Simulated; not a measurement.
# TiAl₁₂P₁₂ (slab): what the fields show

```cif
data_structure
_symmetry_space_group_name_H-M 'P 1'
_symmetry_Int_Tables_number 1
_cell_length_a 7.7478
_cell_length_b 7.7478
_cell_length_c 26.1168
_cell_angle_alpha 90.000
_cell_angle_beta 90.000
_cell_angle_gamma 120.000
_cell_volume 1357.71
loop_
_atom_site_label
_atom_site_type_symbol
_atom_site_fract_x
_atom_site_fract_y
_atom_site_fract_z
_atom_site_occupancy
P1 P 0.50000 0.00000 0.32546 1
P2 P 0.50000 0.50000 0.32546 1
P3 P 0.00000 0.00000 0.32546 1
P4 P 0.00000 0.50000 0.32546 1
Al1 Al 0.16667 0.83333 0.35574 1
Al2 Al 0.16667 0.33333 0.35574 1
Al3 Al 0.66667 0.83333 0.35574 1
Al4 Al 0.66667 0.33333 0.35574 1
P5 P 0.66667 0.83333 0.44657 1
P6 P 0.66667 0.33333 0.44657 1
P7 P 0.16667 0.83333 0.44657 1
P8 P 0.16667 0.33333 0.44657 1
Al5 Al 0.33336 0.66664 0.47459 1
Al6 Al 0.33336 0.16672 0.47459 1
Al7 Al 0.83328 0.66664 0.47459 1
Al8 Al 0.83333 0.16667 0.47459 1
P9 P 0.82549 0.66274 0.56801 1
P10 P 0.83333 0.16667 0.56958 1
P11 P 0.33726 0.66274 0.56801 1
P12 P 0.33726 0.17451 0.56801 1
Al9 Al 0.50000 0.50000 0.60629 1
Al10 Al 0.49463 0.99732 0.58908 1
Al11 Al 0.00268 0.50537 0.58908 1
Al12 Al 0.00268 0.99732 0.58908 1
Ti1 Ti 0.50000 0.50000 0.71055 1
```

Relaxed with some atoms or directions held in place (force components of up to 1.2 eV/Å remain); spin-polarised.

Computed with DFT r2SCAN, scalar-relativistic, plane waves, PAW.

In a PAW calculation such maps are meaningful between the atoms, not at the nuclei.

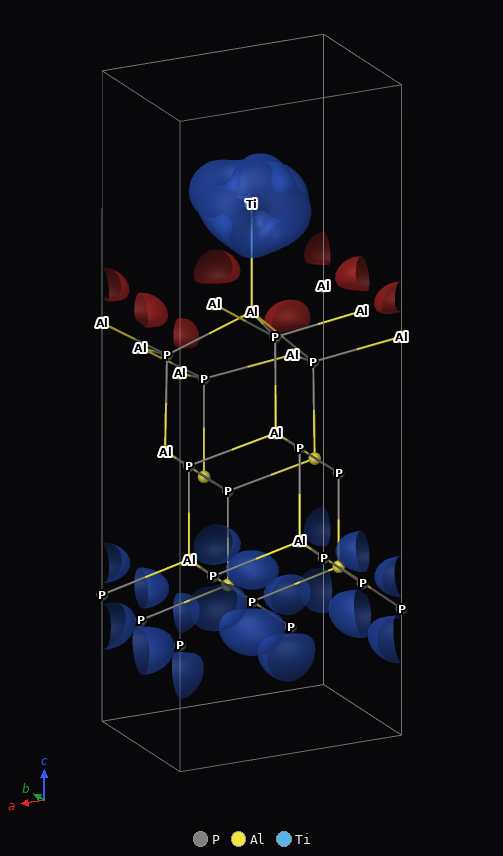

Figure 1. Isosurfaces of the spin density at +0.05 (blue) and −0.05 e/Å³ (red), seen at an oblique angle. Sticks mark near contacts.

### Describe the spin distribution.

The largest spin moments sit on Ti: +2.0 μB in one cell of 25 atoms, with smaller moments on other sites: P (up to +0.23 μB) and Al (up to −0.07 μB): with much of the spin spread outside that site. The cell of the calculation (25 atoms) carries 4.0 μB of net spin moment.

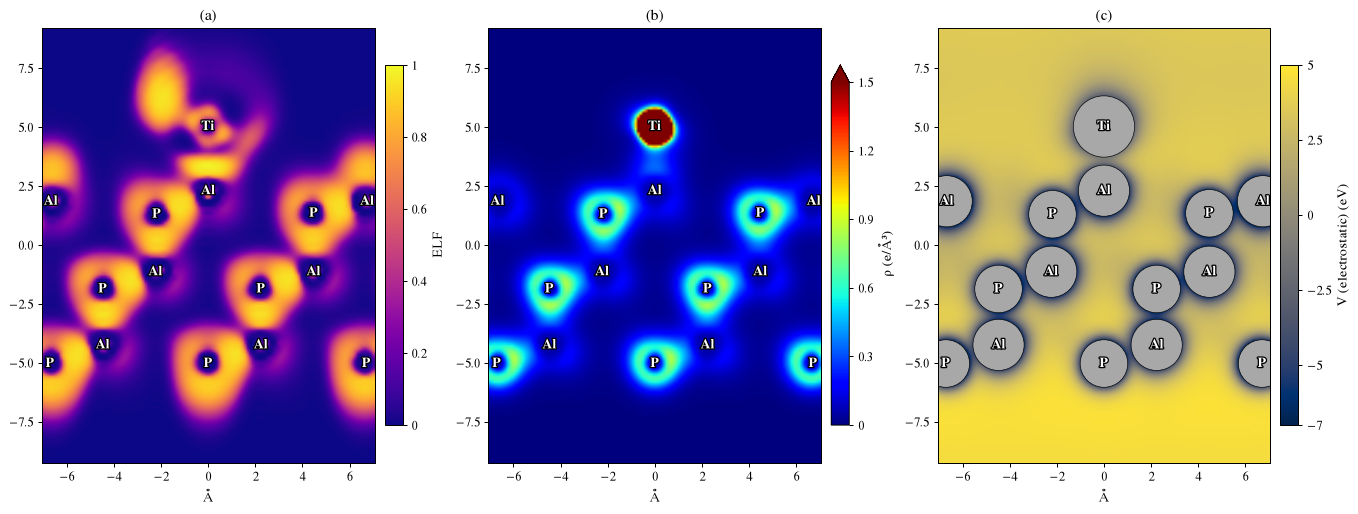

Figure 2. (a) ELF; (b) valence electron density; (c) electrostatic potential energy of an electron on the (110) plane of the calculation cell, a cut from vacuum to vacuum. Grey discs cover the atomic cores in the potential map.

### Read the bonding off the picture.

The section cuts through P, Al and Ti sites.
Al–P (2.33 Å): ρ at the midpoint is about 0.55 e/Å³; the ELF peaks at about 0.95 between the atoms.
Ti–Al (2.72 Å): ρ is about 0.33 e/Å³ halfway; the ELF peaks at about 1 between the atoms.
Al–P (2.37 Å): ρ is about 0.53 e/Å³ halfway; the ELF peaks at about 0.95 between the atoms.
Al–P (2.40 Å): the density is about 0.49 e/Å³ at the midpoint; the ELF peaks at about 0.95 between the atoms.
Al–P (2.48 Å): ρ at the midpoint is about 0.41 e/Å³; the ELF peaks at about 0.90 between the atoms.
The density dies away to nearly zero in the vacuum.
The ELF also peaks beside P, away from the bonds: non-bonding electrons, paired or unpaired.
The features right at Ti lie inside the PAW spheres, where the map follows smoothed inner orbitals and isn't to be read closely.

### Metal or insulator at this level of theory?

It is gapless in this calculation (a metal or semimetal).

Timing: the r2SCAN relaxation behind this (25 atoms in its input) took 17 min of wall time on 4 threads of Intel Xeon at 2.7 GHz, with a peak memory of 6.1 GiB. Command: `dft run input.yaml --threads 4 --pin off --max-ram 10240MiB --backend cpu --events-out ev --progress --plain --runs-dir out`. The host was shared, so the time is rough. The program was a development build.
